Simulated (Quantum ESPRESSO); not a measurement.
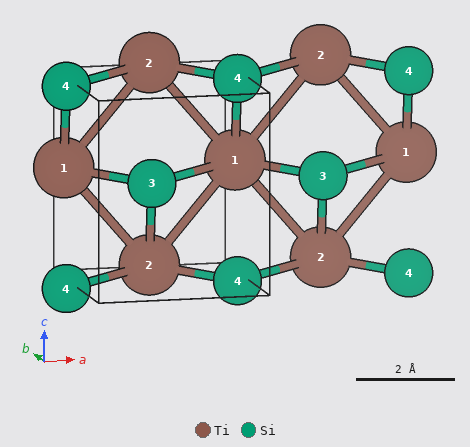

The starting structure (ball-and-stick view of the cell of the calculation, repeated 2 × 1 × 1, seen slightly off an axis; atoms are numbered from 1 in the order of the input). An atom can appear more than once, as a periodic image.

# Run report: TiSi, geometry relaxation (part 1 of 3)

TiSi (P1, 4 atoms in the cell), computed with Kohn-Sham DFT of a periodic cell, PW86PBE with D2, SPMS 1.0 PBE, no spin polarisation (Quantum ESPRESSO 7.5).

The structure derives from a Materials Project entry.

The input:
```
&CONTROL
  calculation = 'relax'
  prefix = 'pwscf'
  outdir = './tmp'
  pseudo_dir = './pseudo'
  tprnfor = .true.
  disk_io = 'low'
  nstep = 40
  forc_conv_thr = 0.0004
  etot_conv_thr = 1d-05
/
&SYSTEM
  ibrav = 0
  nat = 4
  ntyp = 2
  ecutwfc = 56
  nbnd = 24
  input_dft = 'pw86pbe'
  occupations = 'smearing'
  smearing = 'gaussian'
  degauss = 0.01469973
  vdw_corr = 'grimme-d2'
/
&ELECTRONS
  conv_thr = 8d-10
  electron_maxstep = 120
  mixing_beta = 0.5
/
&IONS
  ion_dynamics = 'bfgs'
/
ATOMIC_SPECIES
Ti    47.8670 22_Ti_12_2.0_2.8_pbe_n_v1.0.upf
Si    28.0850 14_Si_4_1.9_1.9_pbe_n_v1.0.upf
CELL_PARAMETERS angstrom
  -3.6323560000    0.0000000000    0.0000000000
   0.0000000000    0.0000000000    3.8039340000
   0.0000000000    4.2352480000    0.0000000000
ATOMIC_POSITIONS angstrom
Ti    -0.1185257014    2.2140694486    3.4342720684
Ti    -1.9347037014    0.0964454486    3.4342720684
Si    -1.6976522986    2.0211785514    2.2716289316
Si    -3.5138302986    4.1388025514    2.2716289316
K_POINTS automatic
4 4 3 0 0 0
```

Run on 1 thread of Intel Xeon (Sapphire Rapids), 16 GiB of memory available, shared host.

Run as:
```bash
OMP_NUM_THREADS=1 pw.x -in pw.in > pw.out
```

The program's output:
```
This program is part of the open-source Quantum ESPRESSO suite
     for quantum simulation of materials; please cite
         "P. Giannozzi et al., J. Phys.:Condens. Matter 21 395502 (2009);
         "P. Giannozzi et al., J. Phys.:Condens. Matter 29 465901 (2017);
         "P. Giannozzi et al., J. Chem. Phys. 152 154105 (2020);
          URL
     in publications or presentations arising from this work. More details at

     IMPORTANT: XC functional enforced from input :
     Exchange-correlation= PW86PBE
                           (   1   4  21   4   0   0   0)
     Any further DFT definition will be discarded
     Please, verify this is what you really want

     Found identity + (  0.5000  0.0000  0.5000) symmetry
     This is a supercell, fractional translations are disabled

     G-vector sticks info
     --------------------
     sticks:   dense  smooth     PW     G-vecs:    dense   smooth      PW
     Sum         875     875    259                22349    22349    3643

     Using Slab Decomposition

     bravais-lattice index     =            0
     lattice parameter (alat)  =       6.8642  a.u.
     unit-cell volume          =     394.9088 (a.u.)^3
     number of atoms/cell      =            4
     number of atomic types    =            2
     number of electrons       =        32.00
     number of Kohn-Sham states=           24
     kinetic-energy cutoff     =      56.0000  Ry
     charge density cutoff     =     224.0000  Ry
     scf convergence threshold =      8.0E-10
     mixing beta               =       0.5000
     number of iterations used =            8  plain     mixing
     energy convergence thresh.=      1.0E-05
     force convergence thresh. =      4.0E-04
     Exchange-correlation= PW86PBE
                           (   1   4  21   4   0   0   0)
     nstep                     =           40

     celldm(1)=   6.864158  celldm(2)=   0.000000  celldm(3)=   0.000000
     celldm(4)=   0.000000  celldm(5)=   0.000000  celldm(6)=   0.000000

     crystal axes: (cart. coord. in units of alat)
               a(1) = (  -1.000000   0.000000   0.000000 )
               a(2) = (   0.000000   0.000000   1.047236 )
               a(3) = (   0.000000   1.165978   0.000000 )

     reciprocal axes: (cart. coord. in units 2 pi/alat)
               b(1) = ( -1.000000  0.000000  0.000000 )
               b(2) = (  0.000000 -0.000000  0.954895 )
               b(3) = (  0.000000  0.857649 -0.000000 )

     PseudoPot. # 1 for Ti read from file:
     22_Ti_12_2.0_2.8_pbe_n_v1.0.upf
     Pseudo is Norm-conserving + core correction, Zval = 12.0
     Generated using ONCVPSP code by D. R. Hamann
     Using radial grid of 1584 points,  6 beta functions with:
                l(1) =   0
                l(2) =   0
                l(3) =   1
                l(4) =   1
                l(5) =   2
                l(6) =   2

     PseudoPot. # 2 for Si read from file:
     14_Si_4_1.9_1.9_pbe_n_v1.0.upf
     Pseudo is Norm-conserving + core correction, Zval =  4.0
     Generated using ONCVPSP code by D. R. Hamann
     Using radial grid of 1524 points,  6 beta functions with:
                l(1) =   0
                l(2) =   0
                l(3) =   1
                l(4) =   1
                l(5) =   2
                l(6) =   2

     atomic species   valence    mass     pseudopotential
     Ti               12.00    47.86700     Ti( 1.00)
     Si                4.00    28.08500     Si( 1.00)

     No symmetry found

   Cartesian axes

     site n.     atom                  positions (alat units)
         1        Ti     tau(   1) = (  -0.0326305   0.6095409   0.9454668  )
         2        Ti     tau(   2) = (  -0.5326305   0.0265518   0.9454668  )
         3        Si     tau(   3) = (  -0.4673695   0.5564374   0.6253872  )
         4        Si     tau(   4) = (  -0.9673695   1.1394265   0.6253872  )

     -------------------------------------------------
     Parameters for Dispersion (Grimme-D2) Correction:
     -------------------------------------------------
       atom      VdW radius       C_6

        Ti         2.952        374.666
        Si         3.243        320.200

     number of k points=    26  Gaussian smearing, width (Ry)=  0.0147
                       cart. coord. in units 2pi/alat
        k(    1) = (   0.0000000   0.0000000   0.0000000), wk =   0.0416667
        k(    2) = (   0.0000000   0.2858830   0.0000000), wk =   0.0833333
        k(    3) = (   0.0000000   0.0000000   0.2387236), wk =   0.0833333
        k(    4) = (   0.0000000   0.2858830   0.2387236), wk =   0.0833333
        k(    5) = (   0.0000000   0.0000000  -0.4774473), wk =   0.0416667
        k(    6) = (   0.0000000   0.2858830  -0.4774473), wk =   0.0833333
        k(    7) = (  -0.2500000   0.0000000   0.0000000), wk =   0.0833333
        k(    8) = (  -0.2500000   0.2858830   0.0000000), wk =   0.0833333
        k(    9) = (  -0.2500000   0.0000000   0.2387236), wk =   0.0833333
        k(   10) = (  -0.2500000   0.2858830   0.2387236), wk =   0.0833333
        k(   11) = (  -0.2500000   0.0000000  -0.4774473), wk =   0.0833333
        k(   12) = (  -0.2500000   0.2858830  -0.4774473), wk =   0.0833333
        k(   13) = (   0.5000000   0.0000000   0.0000000), wk =   0.0416667
        k(   14) = (   0.5000000   0.2858830   0.0000000), wk =   0.0833333
        k(   15) = (   0.5000000   0.0000000   0.2387236), wk =   0.0833333
        k(   16) = (   0.5000000   0.2858830   0.2387236), wk =   0.0833333
        k(   17) = (   0.5000000   0.0000000  -0.4774473), wk =   0.0416667
        k(   18) = (   0.5000000   0.2858830  -0.4774473), wk =   0.0833333
        k(   19) = (   0.0000000  -0.2858830   0.2387236), wk =   0.0833333
        k(   20) = (   0.2500000   0.2858830   0.0000000), wk =   0.0833333
        k(   21) = (   0.2500000   0.0000000   0.2387236), wk =   0.0833333
        k(   22) = (   0.2500000  -0.2858830   0.2387236), wk =   0.0833333
        k(   23) = (   0.2500000   0.2858830  -0.2387236), wk =   0.0833333
        k(   24) = (  -0.2500000  -0.2858830  -0.2387236), wk =   0.0833333
        k(   25) = (   0.2500000   0.2858830   0.4774473), wk =   0.0833333
        k(   26) = (  -0.5000000  -0.2858830   0.2387236), wk =   0.0833333

     Dense  grid:    22349 G-vectors     FFT dimensions: (  36,  36,  40)

     Initial potential from superposition of free atoms

     starting charge      31.9956, renormalised to      32.0000
     Starting wfcs are   28 randomized atomic wfcs

     Self-consistent Calculation

     iteration #  1     ecut=    56.00 Ry     beta= 0.50
     Davidson diagonalization with overlap
     ethr =  1.00E-02,  avg # of iterations =  2.4

     total energy              =    -251.18013266 Ry
     estimated scf accuracy    <       0.51255107 Ry

     iteration #  2     ecut=    56.00 Ry     beta= 0.50
     Davidson diagonalization with overlap
     ethr =  1.60E-03,  avg # of iterations =  2.8

     total energy              =    -251.29679549 Ry
     estimated scf accuracy    <       0.18855044 Ry

     iteration #  3     ecut=    56.00 Ry     beta= 0.50
     Davidson diagonalization with overlap
     ethr =  5.89E-04,  avg # of iterations =  2.0

     total energy              =    -251.33438741 Ry
     estimated scf accuracy    <       0.00879239 Ry

     iteration #  4     ecut=    56.00 Ry     beta= 0.50
     Davidson diagonalization with overlap
     ethr =  2.75E-05,  avg # of iterations =  5.6

     total energy              =    -251.33617907 Ry
     estimated scf accuracy    <       0.00097523 Ry

     iteration #  5     ecut=    56.00 Ry     beta= 0.50
     Davidson diagonalization with overlap
     c_bands:  1 eigenvalues not converged
     ethr =  3.05E-06,  avg # of iterations =  4.9

     total energy              =    -251.33608828 Ry
     estimated scf accuracy    <       0.00101243 Ry

     iteration #  6     ecut=    56.00 Ry     beta= 0.50
     Davidson diagonalization with overlap
     ethr =  3.05E-06,  avg # of iterations =  2.6

     total energy              =    -251.33625487 Ry
     estimated scf accuracy    <       0.00078484 Ry

     iteration #  7     ecut=    56.00 Ry     beta= 0.50
     Davidson diagonalization with overlap
     ethr =  2.45E-06,  avg # of iterations =  1.0

     total energy              =    -251.33632282 Ry
     estimated scf accuracy    <       0.00000448 Ry

     iteration #  8     ecut=    56.00 Ry     beta= 0.50
     Davidson diagonalization with overlap
     ethr =  1.40E-08,  avg # of iterations =  4.3

     total energy              =    -251.33632459 Ry
     estimated scf accuracy    <       0.00000212 Ry

     iteration #  9     ecut=    56.00 Ry     beta= 0.50
     Davidson diagonalization with overlap
     ethr =  6.62E-09,  avg # of iterations =  1.2

     total energy              =    -251.33632476 Ry
     estimated scf accuracy    <       0.00000007 Ry

     iteration # 10     ecut=    56.00 Ry     beta= 0.50
     Davidson diagonalization with overlap
     ethr =  2.07E-10,  avg # of iterations =  4.2

     total energy              =    -251.33632478 Ry
     estimated scf accuracy    <       0.00000003 Ry

[... 101 further cycles ...]
     iteration #  8     ecut=    56.00 Ry     beta= 0.50
     Davidson diagonalization with overlap
     ethr =  2.39E-12,  avg # of iterations =  3.0

     total energy              =    -251.82382002 Ry
     estimated scf accuracy    <          6.1E-11 Ry

     iteration #  9     ecut=    56.00 Ry     beta= 0.50
     Davidson diagonalization with overlap
     ethr =  1.89E-13,  avg # of iterations =  3.7

     End of self-consistent calculation

          k = 0.0000 0.0000 0.0000 (  2799 PWs)   bands (ev):

   -43.1657 -43.0322 -19.6348 -19.6198 -19.5626 -19.4889 -19.1921 -19.0867
     1.8059   7.7447   9.7559  11.1548  11.8594  11.9983  12.2440  12.4430
    12.6900  13.2309  15.1887  15.8580  16.3891  16.4507  16.6949  17.6598

          k = 0.0000 0.2859 0.0000 (  2793 PWs)   bands (ev):

   -43.1324 -43.0657 -19.5868 -19.5214 -19.5064 -19.4719 -19.2867 -19.2328
     2.7269   5.2461  10.9308  11.6944  11.7612  12.0325  12.4616  12.7637
    13.6649  13.8789  14.6367  14.7403  16.6366  16.6687  16.9197  17.5143

          k = 0.0000 0.0000 0.2387 (  2787 PWs)   bands (ev):

   -43.1648 -43.0315 -19.6409 -19.6325 -19.5608 -19.5020 -19.1912 -19.0860
     2.3537   8.3364   8.7338   9.1116  10.7557  12.3044  12.5876  13.4145
    14.0567  14.0738  14.5750  15.4002  15.4968  16.4897  17.6638  18.7551

          k = 0.0000 0.2859 0.2387 (  2799 PWs)   bands (ev):

   -43.1316 -43.0649 -19.6058 -19.5364 -19.5041 -19.4703 -19.2855 -19.2313
     3.1999   5.5582   9.4540  10.2980  11.4066  12.7391  12.7790  13.2931
    13.8608  14.2244  14.9088  14.9523  15.4649  16.2016  17.2215  17.7842

          k = 0.0000 0.0000-0.4774 (  2814 PWs)   bands (ev):

   -43.1639 -43.0308 -19.6620 -19.6302 -19.5589 -19.5150 -19.1903 -19.0852
     3.1403   7.0843   8.6758   9.7466  10.1642  10.4100  12.7450  14.0990
    14.1463  15.2118  15.6420  16.1397  16.1506  16.5313  17.5836  17.6677

          k = 0.0000 0.2859-0.4774 (  2774 PWs)   bands (ev):

   -43.1308 -43.0642 -19.6246 -19.5510 -19.5019 -19.4686 -19.2844 -19.2298
     3.8421   5.9378   8.0506   9.6704  10.8679  12.7305  13.4904  14.1171
    14.3017  14.4872  15.0203  15.2289  15.2640  15.3084  15.4828  18.5016

          k =-0.2500 0.0000 0.0000 (  2804 PWs)   bands (ev):

   -43.1450 -43.0505 -19.5984 -19.5555 -19.5334 -19.5058 -19.2723 -19.1679
     2.5211   7.0991  10.0893  10.2023  11.4250  11.5823  12.1825  12.2160
    13.1027  14.1381  15.3466  16.0773  16.4834  16.8076  17.1749  17.2091

          k =-0.2500 0.2859 0.0000 (  2800 PWs)   bands (ev):

   -43.1213 -43.0740 -19.6429 -19.5748 -19.5286 -19.4872 -19.2882 -19.1196
     3.4186   5.8306   8.6952  10.6355  11.1447  11.3459  12.3749  13.0156
    13.8209  14.3545  15.1997  15.6202  16.0897  16.9516  17.0870  18.8276

          k =-0.2500 0.0000 0.2387 (  2799 PWs)   bands (ev):

   -43.1441 -43.0498 -19.6177 -19.5534 -19.5311 -19.5193 -19.2705 -19.1669
     2.9960   7.2839   9.2716   9.6658  10.2459  11.9100  12.4580  12.8394
    14.0255  14.4546  15.1498  15.4312  15.8660  16.2303  17.0328  18.1240

          k =-0.2500 0.2859 0.2387 (  2793 PWs)   bands (ev):

   -43.1205 -43.0733 -19.6400 -19.5925 -19.5433 -19.4846 -19.2869 -19.1188
     3.8062   5.9788   8.9650   9.7854  10.6633  10.8769  12.9049  13.4202
    14.0931  14.7236  15.0817  15.4564  15.7329  16.5603  16.8727  17.0410

          k =-0.2500 0.0000-0.4774 (  2798 PWs)   bands (ev):

   -43.1433 -43.0492 -19.6369 -19.5513 -19.5329 -19.5287 -19.2688 -19.1659
     3.6394   7.4937   7.8730   9.2815  10.1176  12.3392  12.9157  13.6170
    13.7450  14.3662  14.8251  15.4400  16.0293  16.2774  16.6019  17.7289

          k =-0.2500 0.2859-0.4774 (  2788 PWs)   bands (ev):

   -43.1197 -43.0726 -19.6370 -19.6100 -19.5580 -19.4821 -19.2856 -19.1179
     4.2908   6.1132   8.7825   9.3237  10.2810  11.1020  12.9951  13.1075
    14.7172  14.7366  15.1793  15.2328  15.6143  15.9973  16.2243  17.5206

          k = 0.5000 0.0000 0.0000 (  2804 PWs)   bands (ev):

   -43.0965 -43.0965 -19.5499 -19.5499 -19.4282 -19.4282 -19.3626 -19.3626
     4.5218   4.5218  11.1827  11.1827  11.3110  11.3110  11.3113  11.3113
    14.1722  14.1722  15.4478  15.4478  16.0993  16.0993  16.4565  16.4565

          k = 0.5000 0.2859 0.0000 (  2818 PWs)   bands (ev):

   -43.0962 -43.0962 -19.6490 -19.6490 -19.5493 -19.5493 -19.1399 -19.1399
     5.3165   5.3165   8.1196   8.1196  10.8201  10.8202  12.6382  12.6382
    15.1584  15.1584  15.3835  15.3835  17.1620  17.1620  18.8950  18.8950

          k = 0.5000 0.0000 0.2387 (  2798 PWs)   bands (ev):

   -43.0958 -43.0958 -19.5656 -19.5656 -19.4255 -19.4255 -19.3611 -19.3611
     4.7995   4.7995  10.3687  10.3687  11.1803  11.1803  11.9259  11.9259
    13.7735  13.7735  15.5242  15.5242  16.6966  16.6966  17.0923  17.0924

          k = 0.5000 0.2859 0.2387 (  2798 PWs)   bands (ev):

   -43.0955 -43.0955 -19.6457 -19.6457 -19.5648 -19.5648 -19.1389 -19.1389
     5.4089   5.4089   8.4701   8.4701  10.6890  10.6890  12.7371  12.7371
    14.7763  14.7764  15.3501  15.3501  16.3060  16.3060  17.2884  17.2885

          k = 0.5000 0.0000-0.4774 (  2792 PWs)   bands (ev):

   -43.0951 -43.0951 -19.5813 -19.5813 -19.4228 -19.4228 -19.3596 -19.3596
     5.1238   5.1238   9.6324   9.6324  11.0439  11.0439  13.1461  13.1461
    13.5609  13.5609  14.8520  14.8520  15.6021  15.6021  17.3132  17.3132

          k = 0.5000 0.2859-0.4774 (  2788 PWs)   bands (ev):

   -43.0948 -43.0948 -19.6423 -19.6423 -19.5802 -19.5802 -19.1379 -19.1379
     5.4668   5.4668   9.1477   9.1477  10.3927  10.3928  12.4775  12.4775
    14.9012  14.9012  15.0289  15.0289  15.4854  15.4854  16.8937  16.8937

          k = 0.0000-0.2859 0.2387 (  2799 PWs)   bands (ev):

   -43.1316 -43.0649 -19.6058 -19.5364 -19.5041 -19.4703 -19.2855 -19.2313
     3.1999   5.5582   9.4540  10.2980  11.4066  12.7391  12.7790  13.2931
    13.8608  14.2244  14.9088  14.9523  15.4649  16.2016  17.2215  17.7841

          k = 0.2500 0.2859 0.0000 (  2800 PWs)   bands (ev):

   -43.1213 -43.0740 -19.6429 -19.5748 -19.5286 -19.4872 -19.2882 -19.1196
     3.4185   5.8306   8.6952  10.6355  11.1447  11.3458  12.3749  13.0157
    13.8209  14.3546  15.1997  15.6201  16.0897  16.9515  17.0870  18.8276

          k = 0.2500 0.0000 0.2387 (  2799 PWs)   bands (ev):

   -43.1441 -43.0498 -19.6177 -19.5534 -19.5311 -19.5193 -19.2705 -19.1669
     2.9960   7.2839   9.2716   9.6658  10.2459  11.9100  12.4580  12.8394
    14.0255  14.4546  15.1499  15.4312  15.8659  16.2303  17.0328  18.1241

          k = 0.2500-0.2859 0.2387 (  2793 PWs)   bands (ev):

   -43.1205 -43.0733 -19.6400 -19.5925 -19.5433 -19.4846 -19.2869 -19.1188
     3.8062   5.9788   8.9650   9.7854  10.6633  10.8769  12.9049  13.4202
    14.0931  14.7236  15.0817  15.4564  15.7329  16.5603  16.8728  17.0410

          k = 0.2500 0.2859-0.2387 (  2793 PWs)   bands (ev):

   -43.1205 -43.0733 -19.6400 -19.5925 -19.5433 -19.4846 -19.2869 -19.1188
     3.8062   5.9788   8.9650   9.7854  10.6633  10.8769  12.9049  13.4202
    14.0932  14.7235  15.0817  15.4564  15.7329  16.5603  16.8728  17.0410

          k =-0.2500-0.2859-0.2387 (  2793 PWs)   bands (ev):

   -43.1205 -43.0733 -19.6400 -19.5925 -19.5433 -19.4846 -19.2869 -19.1188
     3.8062   5.9788   8.9650   9.7854  10.6633  10.8769  12.9049  13.4202
    14.0932  14.7236  15.0817  15.4564  15.7329  16.5603  16.8728  17.0410

          k = 0.2500 0.2859 0.4774 (  2788 PWs)   bands (ev):

   -43.1197 -43.0726 -19.6370 -19.6100 -19.5580 -19.4821 -19.2856 -19.1179
     4.2908   6.1132   8.7825   9.3237  10.2810  11.1020  12.9951  13.1076
    14.7171  14.7367  15.1793  15.2327  15.6143  15.9973  16.2243  17.5205

          k =-0.5000-0.2859 0.2387 (  2798 PWs)   bands (ev):

   -43.0955 -43.0955 -19.6457 -19.6457 -19.5648 -19.5648 -19.1389 -19.1389
     5.4089   5.4089   8.4701   8.4701  10.6890  10.6890  12.7371  12.7371
    14.7764  14.7764  15.3501  15.3501  16.3059  16.3060  17.2884  17.2885

     the Fermi energy is    13.5709 ev

!    total energy              =    -251.82382002 Ry
     estimated scf accuracy    <          4.0E-12 Ry
     smearing contrib. (-TS)   =      -0.00301203 Ry
     internal energy E=F+TS    =    -251.82080799 Ry

     The total energy is F=E-TS. E is the sum of the following terms:
     one-electron contribution =     -88.54672723 Ry
     hartree contribution      =      57.65881431 Ry
     xc contribution           =     -40.70187427 Ry
     ewald contribution        =    -180.15057121 Ry
     Dispersion Correction     =      -0.08044959 Ry

     convergence has been achieved in   9 iterations

     Forces acting on atoms (cartesian axes, Ry/au):

     atom    1 type  1   force =     0.00098562    0.00007619    0.00043343
     atom    2 type  1   force =     0.00098560    0.00007629    0.00043335
     atom    3 type  2   force =    -0.00098561   -0.00007625   -0.00043342
     atom    4 type  2   force =    -0.00098561   -0.00007623   -0.00043337

     Total force =     0.002159     Total SCF correction =     0.000003
     Energy error            =      4.2E-05 Ry
     Gradient error          =      9.9E-04 Ry/Bohr

     number of scf cycles    =  12
     number of bfgs steps    =  11

     energy             old  =    -251.8237776106 Ry
     energy             new  =    -251.8238200202 Ry

     CASE: energy            _new < energy            _old

     new trust radius        =       0.0031696834 bohr
     new conv_thr            =            2.0E-11 Ry
```

Time and hardware: the PW86PBE+D2 relaxation behind this (4 atoms in its input) needed 4.4 min on one thread of Intel Xeon Platinum 8488C (Sapphire Rapids). The machine was shared, so the time is rough.
